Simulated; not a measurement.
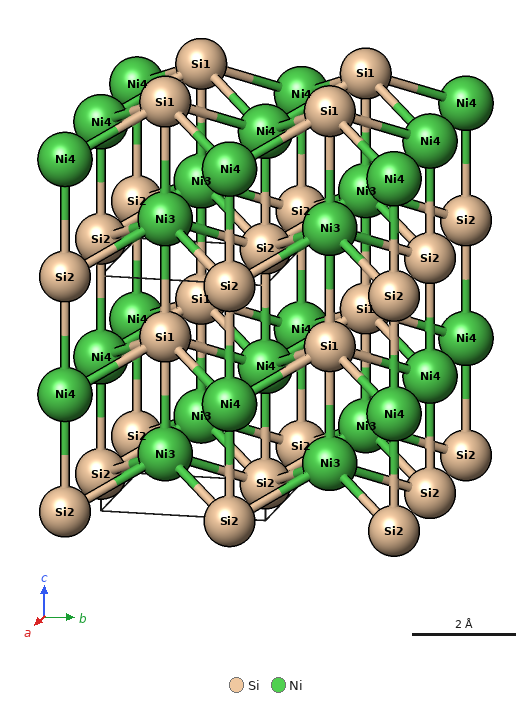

Fig. 1: The structure (ball-and-stick view of the cell of the calculation, repeated 2 × 2 × 2, seen slightly off an axis; atoms are numbered from 1 in the order of the input). An atom can appear more than once, as a periodic image. Near neighbours in the periodic cell (some may lie outside the picture): Si has 6 Ni at 2.36 to 2.41 Å; Ni has 6 Si at 2.36 to 2.41 Å.

# Field-gradient calculation, with input and output: NiSi

System: NiSi (4 atoms in the cell).
Method: DFT, LDA, PAW with the program's default frozen-core files, scalar-relativistic, spin-polarised.

The structure derives from an entry of the Crystallography Open Database. Its volume is 1.02 times that of the source entry. It belongs to a series of runs on one base structure; here: volume scaled by 1.02, PAW files. Figures and captions count atoms from 1; the log counts them from 0 in places.

**The program's output**
```
Engine: dft, aarch64-unknown-linux-gnu
Pseudopotentials: kind: paw
Pseudopotential: Si, paw, valence charge 4, recommended cutoff 420 eV (normal), Si.paw
Pseudopotential: Ni, paw, valence charge 18, recommended cutoff 420 eV (normal), Ni.paw
Functional definition: SPW92
  exchange = slater_x
  correlation = pw_c
Crystal: 4 atoms, lattice volume = 47.475 Å³
Basis set: ecut = 420 eV, 927 PW (Γ)
Bands: 29, of which v1, the nominal top of the filled ones, is band 22 counted from 1 (21 counted from 0)
Symmetry: 8 space group operations
Space group: Pmmn (ITA 59), of the structure as read, at distance tolerance 3.6e-5 Å
Magnetic group: BNS 59.405 (UNI 503), of the structure as read, at distance tolerance 3.6e-5 Å
k-points: 144 of 770
Non-local potential: Si, projectors of the file, l = 0: 2, l = 1: 2, l = 2: 2
Non-local potential: Ni, projectors of the file, l = 0: 3, l = 1: 2, l = 2: 3, l = 3: 1
PAW form: soft (Blöchl's): semilocal exchange-correlation on the pseudo side does not see the compensation charge
PAW frozen core: Si, regenerated for the run's functional, and the local potential with it (the file was generated under x = pbe(κ = 0.804, μ = 0.2195149727645171), c = pbe(β = 0.06672455060314922))
PAW frozen core: Ni, regenerated for the run's functional, and the local potential with it (the file was generated under x = pbe(κ = 0.804, μ = 0.2195149727645171), c = pbe(β = 0.06672455060314922))
PAW one-centre angular grid: Si, 110 points (default); XC on 64 Gauss nodes
PAW one-centre angular grid: Ni, 590 points (default); XC on 64 Gauss nodes
Initial density: superposition of atomic densities (chi_scale 0.1, normalization cell)
Starting moments: Σ|m| = 3 μB on 2 of 4 sites
Initial wavefunctions: pseudopotential atomic-orbital guess
Functional: x = slater, c = lda
SCF iter   1: F=—  HF=-12764.154694 eV  |F-HF|=—  |Δ(HF+E_count)|=         —  Δρ=1.68e-1 (↑1.68e-1 ↓1.06e-1)  dr2=1.57e0  dr2_m=7.95e0  M=0.082 μB ∫|m|=0.281 μB  β_m=0.30  ethr=3.10e-3  ⟨swp⟩=5.8  Hψ=33206  notcnv=0
Mixer restart at iter 1: flushing history
preconditioner: auto → Kerker (q_TF=auto, 2.694 Å⁻¹)  [metal: Δε(μ)=0.014 eV  Ē_g=8.079 eV  σ=0.050 eV  W_gap=0.07  n_scr=16 (ndim 8)  ℏωp=28.5 eV  f_vac=0.000  D(μ)=0.95/eV (n_scr^D=2)]
spin=Collinear: Kerker preconditioning applied to the charge; magnetization (m = ρ↑ − ρ↓) channel mixes plain (no charge-response kernel on spin).
SCF iter   2: F=—  HF=-12763.453965 eV  |F-HF|=—  |Δ(HF+E_count)|=   7.01e-1  Δρ=1.15e-1 (↑8.02e-2 ↓1.15e-1)  dr2=9.01e-1  dr2_m=4.03e0  M=0.093 μB ∫|m|=0.225 μB  β_m=0.55  ethr=3.10e-3  ⟨swp⟩=2.3  Hψ=15021  notcnv=0  defer=400
SCF iter   3: F=—  HF=-12765.900574 eV  |F-HF|=—  |Δ(HF+E_count)|=    2.45e0  Δρ=5.54e-2 (↑5.54e-2 ↓3.18e-2)  dr2=2.85e-1  dr2_m=7.69e-1  M=0.042 μB ∫|m|=0.116 μB  β_m=0.67  ethr=2.05e-3  ⟨swp⟩=3.0  Hψ=17325  notcnv=0  defer=402
SCF iter   4: F=—  HF=-12766.247714 eV  |F-HF|=—  |Δ(HF+E_count)|=   3.47e-1  Δρ=2.42e-2 (↑1.95e-2 ↓2.42e-2)  dr2=8.91e-1  dr2_m=2.65e-3  M=0.001 μB ∫|m|=0.019 μB  β_m=0.69  ethr=6.48e-4  ⟨swp⟩=2.7  Hψ=17624  notcnv=0  defer=420
SCF iter   5: F=—  HF=-12766.112889 eV  |F-HF|=—  |Δ(HF+E_count)|=   1.35e-1  Δρ=5.24e-3 (↑3.68e-3 ↓5.24e-3)  dr2=1.81e-2  dr2_m=3.91e-4  M=-0.002 μB ∫|m|=0.002 μB  β_m=0.84  ethr=6.48e-4  ⟨swp⟩=3.0  Hψ=14460  notcnv=0  defer=420
SCF iter   6: F=—  HF=-12766.122084 eV  |F-HF|=—  |Δ(HF+E_count)|=   9.20e-3  Δρ=1.10e-3 (↑1.10e-3 ↓5.54e-4)  dr2=1.38e-3  dr2_m=1.28e-4  M=0.001 μB ∫|m|=0.002 μB  β_m=0.92  ethr=4.12e-5  ⟨swp⟩=2.1  Hψ=15002  notcnv=0  defer=430
SCF iter   7: F=—  HF=-12766.122257 eV  |F-HF|=—  |Δ(HF+E_count)|=   1.73e-4  Δρ=5.30e-4 (↑5.30e-4 ↓3.43e-4)  dr2=2.39e-4  dr2_m=4.38e-6  M=0.000 μB ∫|m|=0.000 μB  β_m=0.96  ethr=3.14e-6  ⟨swp⟩=2.6  Hψ=12379  notcnv=0  defer=430
SCF iter   8: F=—  HF=-12766.122295 eV  |F-HF|=—  |Δ(HF+E_count)|=   3.73e-5  Δρ=8.98e-5 (↑8.98e-5 ↓7.20e-5)  dr2=9.66e-6  dr2_m=4.41e-8  M=0.000 μB ∫|m|=0.000 μB  β_m=0.97  ethr=5.44e-7  ⟨swp⟩=2.0  Hψ=11288  notcnv=0  defer=430
SCF iter   9: F=—  HF=-12766.122294 eV  |F-HF|=—  |Δ(HF+E_count)|=   9.12e-7  Δρ=2.78e-5 (↑2.53e-5 ↓2.78e-5)  dr2=1.17e-6  dr2_m=8.29e-10  M=-0.000 μB ∫|m|=0.000 μB  β_m=0.96  ethr=2.20e-8  ⟨swp⟩=2.1  Hψ=12667  notcnv=0  defer=430
SCF iter  10: F=—  HF=-12766.122294 eV  |F-HF|=—  |Δ(HF+E_count)|=   1.20e-7  Δρ=1.83e-5 (↑1.83e-5 ↓1.82e-5)  dr2=5.20e-7  dr2_m=1.44e-11  M=-0.000 μB ∫|m|=0.000 μB  β_m=0.98  ethr=2.65e-9  ⟨swp⟩=1.4  Hψ=9700  notcnv=0  defer=430
SCF iter  11: F=—  HF=-12766.122294 eV  |F-HF|=—  |Δ(HF+E_count)|=   3.22e-8  Δρ=5.55e-6 (↑5.55e-6 ↓5.16e-6)  dr2=4.00e-8  dr2_m=1.76e-11  M=-0.000 μB ∫|m|=0.000 μB  β_m=0.83  ethr=1.18e-9  ⟨swp⟩=1.5  Hψ=9748  notcnv=0  defer=430
SCF iter  12: F=-12766.122294 eV  HF=-12766.122294 eV  |F-HF|=1.16e-8  |Δ(HF+E_count)|=   4.25e-9  Δρ=2.87e-6 (↑2.80e-6 ↓2.87e-6)  dr2=1.25e-8  dr2_m=7.64e-13  M=0.000 μB ∫|m|=0.000 μB  ethr=9.09e-11  ⟨swp⟩=10.6  Hψ=55377  notcnv=0
SCF 1 converged in 12 iterations: F = -12766.122294 eV  dr2 = 1.25e-8
  greatest PAW one-centre occupation: 1.002 electrons in one spin orbital (limit 2), on the Ni atom at site 3 (counted from 0), in its partial waves of l = 1
```

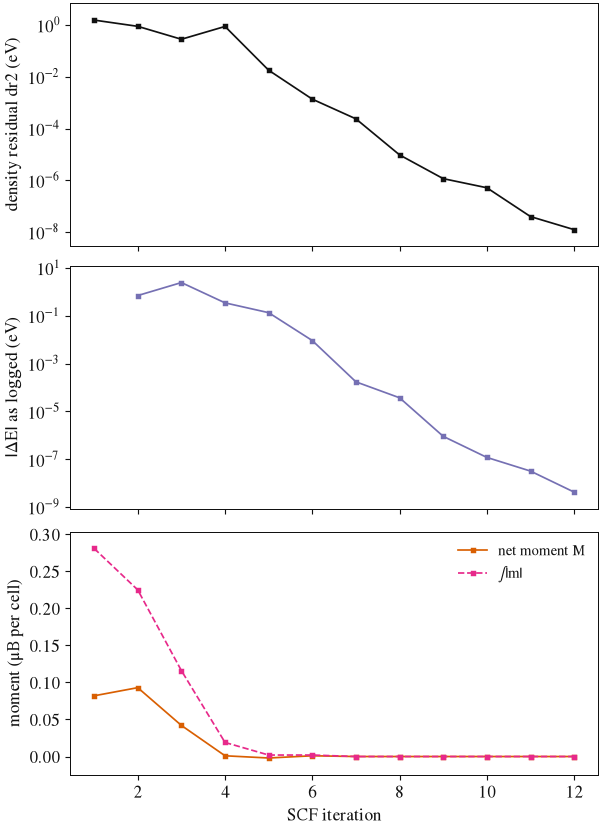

Fig. 2: Convergence of the self-consistent field: density residual dr2, size of the energy change and magnetic moment against the SCF iteration. The residual comes down, with one marked jump up, by a factor of about 3, at step 4. The net moment stays at 0.0 μB per cell, and ∫|m| falls to zero.

```
WARN: the starting moments were not kept: the SCF closed with an absolute magnetisation of 9.7e-7 μB, where they sum to 3 μB in size (2 sites). That is at most 0.1 of that sum. Measured as dr2_m measures the in/out step, that magnetisation stands 3.3e-13 eV from none, at or under the dr2_threshold of 1.0e-7 eV: it is no larger than a step whose dr2_m would equal this threshold. The system may hold no moment; this SCF shows only that its start led to no more than that. To try another start: raise the starting moments (crystal.atoms[].spin, magnetization.per_species, magnetization.initial_magnetization, or on a non-collinear deck that types none of these the spinor_matrix: blocks that start its atoms; where the total moment is fixed, keep their sum and leave initial_magnetization as it is; typed ones take the place of any that the run laid by itself, positive ones on a crystal's lanthanoids without a Hubbard term where scf.initial_density.shell_occupations: [] is typed) or, if the notice of its spin-set hold's release reads "site moments contracting" or "site moments show no strong build", lengthen the hold (scf.mixing.spin_hold: { on: { confirm: 4 } }). Each may lead to a state that holds a moment. A second SCF, from the converged charge density, with the starting moments and any scf.initial_density.shell_occupations laid on it anew, would have followed, and was not run: the deck does not ask for one (magnetization.retry_lost_moments is false, the default). To let it run, set magnetization.retry_lost_moments: true and run the deck again, where that key's refused combinations let it; where memory then withholds it, that run's warning says so.
SCF converged after 12 iterations
Magnetization: 0.0000 μB (22.0000 up, 22.0000 down)
Absolute magnetization: 0.0000 μB (∫|ρ↑−ρ↓|, with the PAW one-centre terms)
Spin contamination: 0.0000 ħ² per cell (⟨S²⟩ above its minimum at these occupations)
Per-site moments (μB) at R_I (Å): [(9.626818722942522e-8, 0.9715845628507458), (9.626818728619469e-8, 0.9715845628507458), (-1.9194790258432209e-7, 0.9715845628507458), (-1.919479025968623e-7, 0.9715845628507458)]
Free energy (F): -12766.122294 eV
Harris-Foulkes:  -12766.122294 eV  (|F-HF|=1.16e-8)
Internal energy: -12766.110669 eV  (E = F + TS)
E sigma→0 (E₀):  -12766.116481 eV
Entropy (-TS):   -0.011625 eV (-2.906 meV/atom)
Fermi energy:    14.985500 eV
--- Per-component energies (eV) ---
  E_band       = -632.077939
  E_kinetic    = 657.033975
  E_local      = -9018.966634  (includes V_loc(G=0)·N_el)
  E_nonlocal   = 1330.209264
  E_hartree    = 3890.458044
  E_xc         = -282.973871
  E_vxc        = -318.827618  (∫ρ·V_xc dr)
  E_paw        = -4101.086890  (= ΣΔE_a)
  E_vpaw       = -1062.457949  (= ΣTr[D̂ρ^β])
  E_aug_tail   = 0.001025  (compensation charges beyond the density's cutoff)
  E_ewald      = -5241.822485
  E_core_change = 1.036902  (= ΣΔE_core)
  E_smearing   = -0.011625  (= −TS)
  E_closure    = 0.000000  (closes the sum)
  Σ components = -12766.122294   (vs F -12766.122294, Δ=0.00e0)
--- Forces (eV/Å), atoms counted from 1 ---
  atom   1  Si     0.00000000     0.00000000    -0.21997995
  atom   2  Si     0.00000000     0.00000000     0.21997995
  atom   3  Ni     0.00000000     0.00000000    -0.22126032
  atom   4  Ni     0.00000000     0.00000000     0.22126032
  max |Σ_I F_I| component: 0.00e0 eV/Å
--- Stress (GPa, compression-positive) ---
      -11.607369       0.000000       0.000000
        0.000000     -12.694772       0.000000
        0.000000       0.000000     -14.840011
  P = ⅓ Tr σ = -13.0474 GPa (-130.474 kbar)
--- PAW observables at the nuclei: V_zz in 10²¹ V/m², potentials from the cell's mean, atoms counted from 1 ---
  atom   1  Si V_zz =    -3.401503   η = 0.4667   by run symmetry: allowed
            electrostatic potential = -1366.190051 V   contact ρ = 12692.910971 e/Å³   contact ρ_s (e/Å³): all electrons +0.000001, valence +0.000001
  atom   2  Si V_zz =    -3.401503   η = 0.4667   by run symmetry: allowed
            electrostatic potential = -1366.190051 V   contact ρ = 12692.910971 e/Å³   contact ρ_s (e/Å³): all electrons +0.000001, valence +0.000001
  atom   3  Ni V_zz =    -0.587752   η = 0.9140   by run symmetry: allowed
            electrostatic potential = -3572.995001 V   contact ρ = 129695.057697 e/Å³   contact ρ_s (e/Å³): all electrons -0.000000, valence -0.000001
  atom   4  Ni V_zz =    -0.587752   η = 0.9140   by run symmetry: allowed
            electrostatic potential = -3572.995001 V   contact ρ = 129695.057697 e/Å³   contact ρ_s (e/Å³): all electrons -0.000000, valence -0.000001
--- Band table (eV; the first three rows and the last of 288) ---
  k-point 0 ↑: bands = ["-88.0466", "-88.0383", "-48.9983", "-48.9737", "-48.8752", "-48.8417", "-48.8030", "-48.7756", "1.4093", "7.0388", "8.6993", "11.0177", "11.5644", "12.1010", "12.2195", "12.3811", "12.4899", "12.5191", "12.7513", "13.0810", "13.1186", "13.9707", "15.7559", "17.8202", "20.1170", "20.2299", "21.6097", "22.5222", "23.0879"]
  k-point 1 ↑: bands = ["-88.0466", "-88.0383", "-48.9982", "-48.9738", "-48.8752", "-48.8417", "-48.8030", "-48.7756", "1.5180", "6.4052", "9.0856", "11.0565", "11.5300", "12.1029", "12.2271", "12.3790", "12.4395", "12.4879", "12.6785", "13.0727", "13.5458", "14.2846", "15.9865", "17.7348", "19.5927", "20.0875", "21.0952", "21.8760", "23.7750"]
  k-point 2 ↑: bands = ["-88.0465", "-88.0383", "-48.9981", "-48.9740", "-48.8752", "-48.8417", "-48.8030", "-48.7757", "1.8124", "5.3874", "9.5302", "11.1479", "11.4468", "12.1098", "12.2256", "12.2446", "12.3688", "12.4377", "12.5313", "13.0535", "14.8831", "15.0207", "16.5869", "17.5470", "18.4191", "20.0256", "20.0636", "20.7342", "24.1606"]
  k-point 143 ↓: bands = ["-88.0417", "-88.0417", "-48.9850", "-48.9850", "-48.8671", "-48.8671", "-48.7946", "-48.7946", "7.5477", "7.5477", "8.6900", "8.6900", "10.3405", "10.3405", "11.4935", "11.4935", "12.2993", "12.2993", "13.0695", "13.0695", "13.4948", "13.4948", "14.7828", "14.7828", "16.0241", "16.0241", "22.5955", "22.5955", "23.6085"]
```

**File v_z.tsv**
```
# z_ang	v_es[eV]	v_tot_up[eV]	v_tot_dn[eV]
# format = dft-planar-average/11
# xc	lda
# density_cutoff_ev	1680
# datasets	Si=:simpson_from_first_knot:soft:shift=-1875348	Ni=:simpson_from_first_knot:soft:shift=-2658411
# lattice	3.046664425	0.000000000	0.000000000
# lattice	0.000000000	3.295179440	0.000000000
# lattice	0.000000000	0.000000000	4.728871900
# sites	4
# site	14	1.523332213	1.647589720	3.983128801
# site	14	0.000000000	0.000000000	0.745743099
# site	28	1.523332213	1.647589720	1.627772285
# site	28	0.000000000	0.000000000	3.101099615
0.000000	9.321085e0	-1.687744e0	-1.687743e0
0.147777	8.572700e0	-2.504384e0	-2.504383e0
0.295554	6.944273e0	-4.354460e0	-4.354458e0
0.443332	5.232099e0	-6.399910e0	-6.399909e0
0.591109	3.813709e0	-8.168796e0	-8.168795e0
0.738886	2.752477e0	-9.561206e0	-9.561205e0
0.886663	1.762439e0	-1.085872e1	-1.085872e1
1.034441	8.729412e-1	-1.199458e1	-1.199458e1
1.182218	4.185965e-1	-1.260080e1	-1.260080e1
1.329995	6.222001e-1	-1.248165e1	-1.248164e1
1.477772	1.380158e0	-1.174322e1	-1.174322e1
1.625550	2.391754e0	-1.060365e1	-1.060365e1
1.773327	3.782769e0	-8.893751e0	-8.893751e0
1.921104	5.727844e0	-6.500614e0	-6.500613e0
2.068881	8.000261e0	-3.763496e0	-3.763495e0
2.216659	1.000845e1	-1.401167e0	-1.401166e0
2.364436	1.081970e1	-4.557997e-1	-4.557990e-1
2.512213	1.000845e1	-1.401167e0	-1.401166e0
2.659990	8.000261e0	-3.763496e0	-3.763495e0
2.807768	5.727844e0	-6.500614e0	-6.500613e0
2.955545	3.782769e0	-8.893751e0	-8.893751e0
3.103322	2.391754e0	-1.060365e1	-1.060365e1
3.251099	1.380158e0	-1.174322e1	-1.174322e1
3.398877	6.222001e-1	-1.248165e1	-1.248164e1
3.546654	4.185965e-1	-1.260080e1	-1.260080e1
3.694431	8.729412e-1	-1.199458e1	-1.199458e1
3.842208	1.762439e0	-1.085872e1	-1.085872e1
3.989986	2.752477e0	-9.561206e0	-9.561205e0
4.137763	3.813709e0	-8.168796e0	-8.168795e0
4.285540	5.232099e0	-6.399910e0	-6.399909e0
4.433317	6.944273e0	-4.354460e0	-4.354458e0
4.581095	8.572700e0	-2.504384e0	-2.504383e0
```

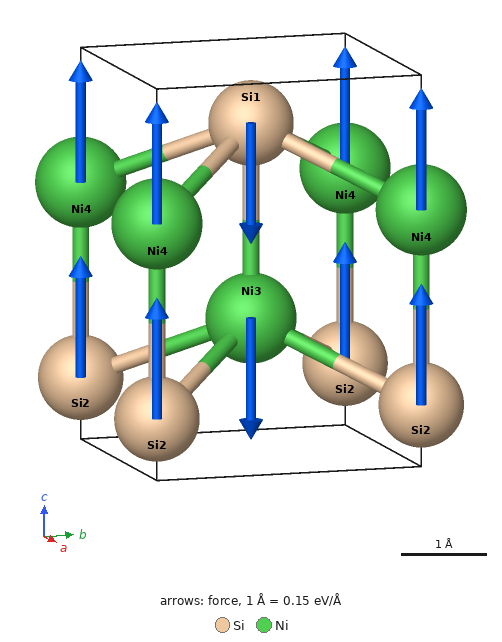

Fig. 3: Forces on the atoms as blue arrows (ball-and-stick view of the cell of the calculation, seen slightly off an axis; atoms are numbered from 1 in the order of the input). The largest act on Ni3, Ni4 (0.22 eV/Å); Si1, Si2 (0.22 eV/Å). The geometry is not a stationary point of this energy.

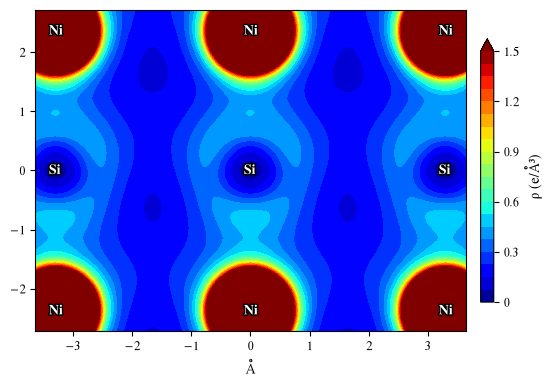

Fig. 4: Valence pseudo-density on the (100) plane of the conventional cell. Atoms in the plane: Si and Ni. Si–Ni (2.36 Å): ρ is about 0.41 e/Å³ halfway. Away from the nuclei the density in this plane falls to 0.14 e/Å³ at its lowest. In a PAW calculation such maps are meaningful between the atoms, not at the nuclei.

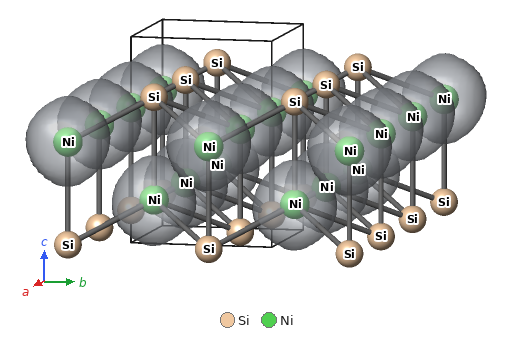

Fig. 5: Isosurface of the valence electron density at 0.5 e/Å³ (grey), seen slightly off an axis. Sticks mark near contacts. The outline is the cell set on symmetry axes. At this value the density breaks into separate islands; it holds about 70 % of the electrons treated as valence (semicore included). It is pinched off along the Si–Ni (2.36 Å) and Si–Ni (2.41 Å) contacts. On the grid the lowest density along these lines, outside the cores, is 0.41 e/Å³ (Si–Ni, 2.36 Å) and 0.4 e/Å³ (Si–Ni, 2.41 Å).

The run was set up as follows.

**The input**
```yaml
crystal:
  lattice:
    - [3.0466644252, 0.0, 0.0]
    - [0.0, 3.2951794398, 0.0]
    - [0.0, 0.0, 4.7288719001]
  atoms:
    - { symbol: Si, position: [0.5, 0.5, 0.8423] }
    - { symbol: Si, position: [0.0, 0.0, 0.1577] }
    - { symbol: Ni, position: [0.5, 0.5, 0.34422], spin: 1.5 }
    - { symbol: Ni, position: [0.0, 0.0, 0.65578], spin: 1.5 }
magnetization:
  spin_polarized: true
kpoints:
  mp_grid: { grid: [11, 10, 7] }
scf:
  occupations: { method: fermi_dirac, width: 0.05 }
hamiltonian:
  xc: lda
  pseudopotentials: { kind: paw }
output:
  forces: true
  stress: true
  eigenvalues: true
  efg: { contact_densities: true }
  write_density: true
  write_potential: true
  elf: true
  volumetric_format: npy
```

Run as:
```bash
dft run input.yaml --threads 1 --pin off --max-ram 6144MiB --backend cpu --events-out ev --progress --plain --runs-dir out
```

**Results in brief**

| quantity | value |
| --- | --- |
| outcome | converged |
| space group (tolerance 0.01 Å) | Pmmn (59) |
| electrons treated | 44 |
| free energy | −12766.1223 eV |
| Fermi energy | 14.985 eV |
| net moment of the cell | 0.00 μB |
| integrated absolute moment | 0.00 μB |
| pressure | −13.05 GPa |
| field gradient V_zz (10²¹ V/m²) | Si −3.40, Si −3.40, Ni −0.59, Ni −0.59 |
| largest force (length of the vector) | 0.221 eV/Å |
| hardware | 1 thread of Arm Neoverse V1, 24 GiB of memory available, shared host |
| wall time | 43 s |
| peak memory | 0.58 GiB |

**Remarks**

Warnings of the run: starting moments were lost or changed. The cell is under a tension of 13.0 GPa at this level, so it is not at its volume of zero pressure.
